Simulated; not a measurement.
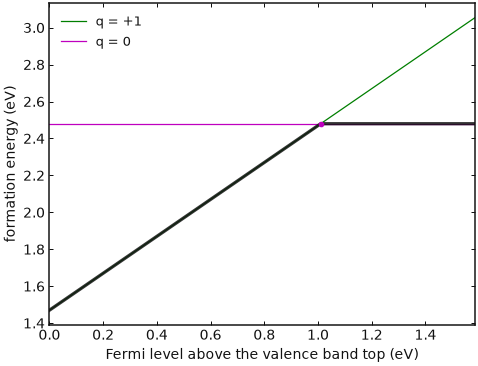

Calculation: plane-wave DFT with PAW datasets, no spin-orbit coupling: charge states of a defect in a supercell, each relaxed, energies with the Fermi level at the host's valence band top, point-charge and alignment terms added, levels over that top; states with a carrier in a band of the host get no energy and no level, and a charge is named only where none of them lies lower; host gap over the whole zone. Level: PBE.

```tsv
setting	value
host atoms in supercell	32
wave cutoff	420 eV
k mesh	2×2×2
k shift	(0.5, 0.5, 0.5) (mesh steps)
xc grid	2
gaussian smearing	0.02 eV
start displacement	0 Å
electrons started on	no chosen atoms
host gap	1.583 eV
```

Cell as given: a = 3.893 Å, b = 3.893 Å, c = 3.893 Å, α = 60.00°, β = 60.00°, γ = 60.00°; 2 atoms.

Caption: Formation energy of each charge state against the Fermi level for Pb on Ga in GaP. The thick line follows the lowest charge state; the axis spans the host's computed gap.

The stable charge changes at 1.01 eV (+1/0) above the valence band top. Of the charges run, the lowest is +1 at the valence band top, +1 at mid-gap and 0 at the conduction band bottom, 1.58 eV higher. With the Fermi level at mid-gap the formation energy is 2.3 eV against the elements' standard states.

Caveats: fractional moment from partly filled bands; no random start, atoms held to the supercell's symmetry; potential alignment in doubt; small supercell.

Wall-clock times with 32 atoms in the input: PBE single point, 4.3 s; PBE relaxation (2 runs), 24 to 62 s each. They ran on 8 threads of Arm Neoverse V2. Launch command: `dft run input.yaml --threads 8 --pin off --max-ram 16384MiB --backend cpu --events-out ev --progress --plain --runs-dir out`. This isn't a like-for-like benchmark. The machines were shared with other jobs. The program was a development build.
